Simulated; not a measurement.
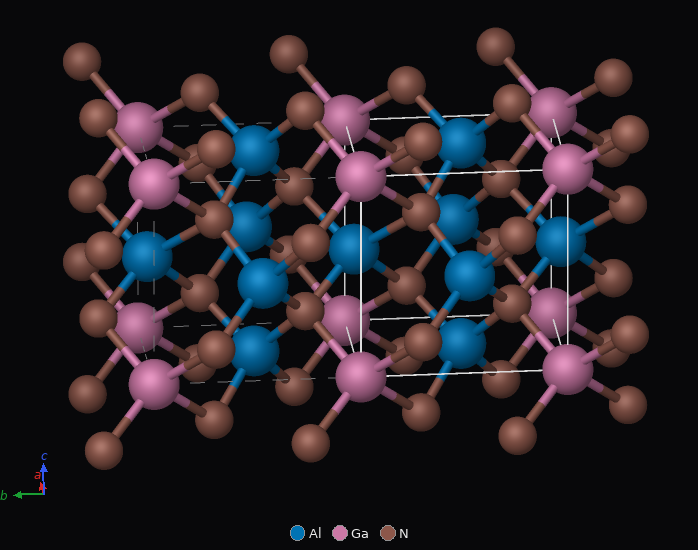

This ball-and-stick model is shown from a general direction. 1×2×1 cells are drawn; the solid outline is the unit cell. Some atoms of the next cells are drawn as well. Cell: a = 4.414 Å, b = 4.365 Å, c = 4.369 Å, α = 90.75°, β = 89.79°, γ = 90.47°.

The solid is Al3GaN4. There is no symmetry operation other than the lattice translations (P1). One cell contains 3 Al, 1 Ga, 4 N, 8 atoms in all. The neighbours of Al are four N in a distorted tetrahedral arrangement at about 1.8 to 2.0 Å. Each Ga has four N in a distorted tetrahedral arrangement at about 1.9 to 2.1 Å. N bonds to three Al and one Ga in a distorted tetrahedral arrangement (about 1.8 to 2.0 Å to Al, 1.9 to 2.1 Å to Ga). The bonds build a three-dimensional framework.

The initial geometry was a structure listed in the Materials Project. The cell was then strained or its atoms displaced on purpose. It was the input of a calculation with the program.

At this level of theory the run's own cell isn't at rest (compressed, at 10 GPa and force components up to 3.2 eV/Å), so its distances can differ from those at equilibrium, the more so the softer the solid.

Run time: the PBE single point behind this (8 atoms in its input) took 18 s on 2 threads of Intel Xeon at 2.5 GHz (Skylake/Cascade Lake), with a peak memory of 0.5 GiB. Launch command: `dft run input.yaml --threads 2 --pin off --max-ram 5120MiB --backend cpu --events-out ev --progress --plain --runs-dir out`. The host was shared, so the time is rough. The program was a development build.
